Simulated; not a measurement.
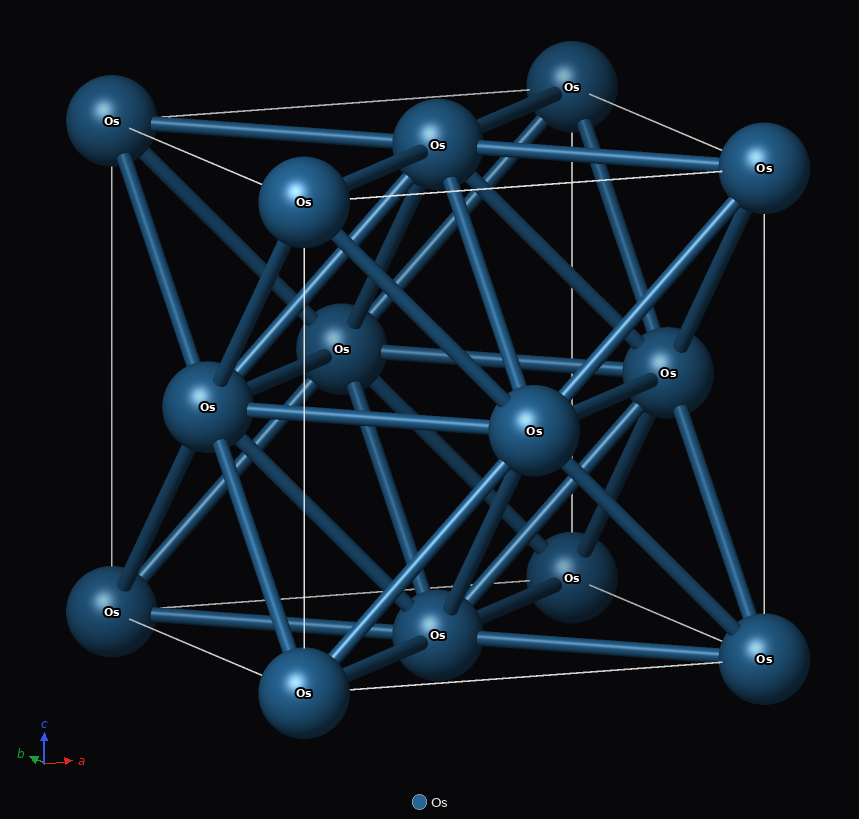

Ball-and-stick drawing of the structure, looking slightly off an axis. The conventional unit cell is outlined; an atom on or near a face, edge or corner is repeated at each equivalent position.

Unit-cell dimensions: a = 4.253 Å, b = 4.253 Å, c = 4.253 Å, α = 90.00°, β = 90.00°, γ = 90.00°.

> How many atoms make up the cell?

4 (osmium), counting shared atoms by their share.

> Which Bravais lattice does it have?

Face-centred cubic.

> Which of the 230 space groups is it?

Fm-3m (No. 225), with Os on 4a.

> Give the prototype.

Face-centred cubic (Cu type).

> What kind of network do the bonds form?

The bonds build a three-dimensional framework.

The cell started as a measured structure from the Crystallography Open Database, with elements exchanged, so it need not be a known form of the compound. The cell was then strained or its atoms displaced on purpose. A calculation with the program used it as input.

At this level of theory the cell isn't at rest (stretched, at -55 GPa), so its distances can differ from those at equilibrium, the more so the softer the solid.

Run time: the PBE single point behind this took 8.4 s (wall time) on one thread (processor not recorded). Launch command: `dft run input.yaml --threads 1 --pin off --max-ram 1331MiB --backend cpu --events-out ev --progress --plain --runs-dir out`. The program was a development build.
